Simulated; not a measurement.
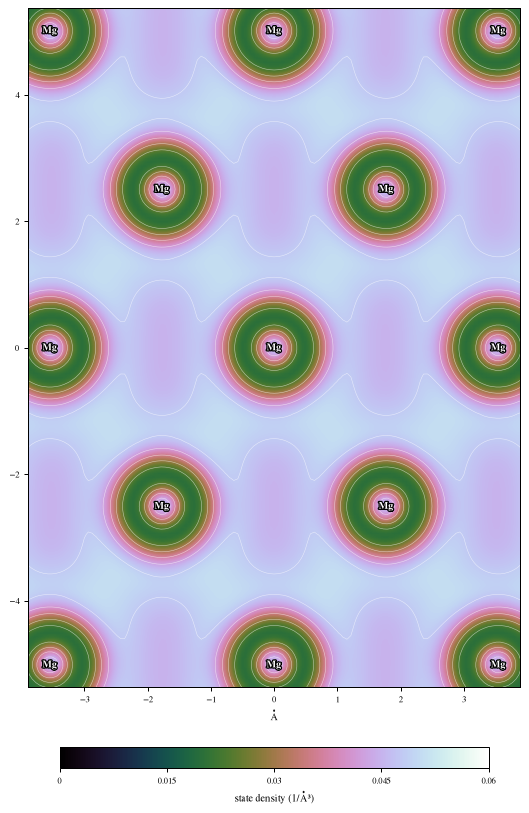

*Mg. Density of the Kohn–Sham states from −7.2 to −4.8 eV about the Fermi level (the lower third of the occupied valence band), scaled to one electron a cell: a map on the (101) plane of the conventional cell.*

Space group Im-3m. This isn't the usual form at ambient conditions. The cell comes from a database of computed structures, not from a measurement.

The calculation used DFT PBE, scalar-relativistic, plane waves, PAW.

Core electrons are frozen (PAW), so the fields are smoothed inside the atomic spheres.

What is the character of these states?

Answer. Löwdin projections on the PAW files' atomic orbitals give Mg 3s (over 95 %).

Cost of the run: 2.9 s on 1 thread of Arm Neoverse N1, with other jobs on the host, peak memory 0.26 GiB.
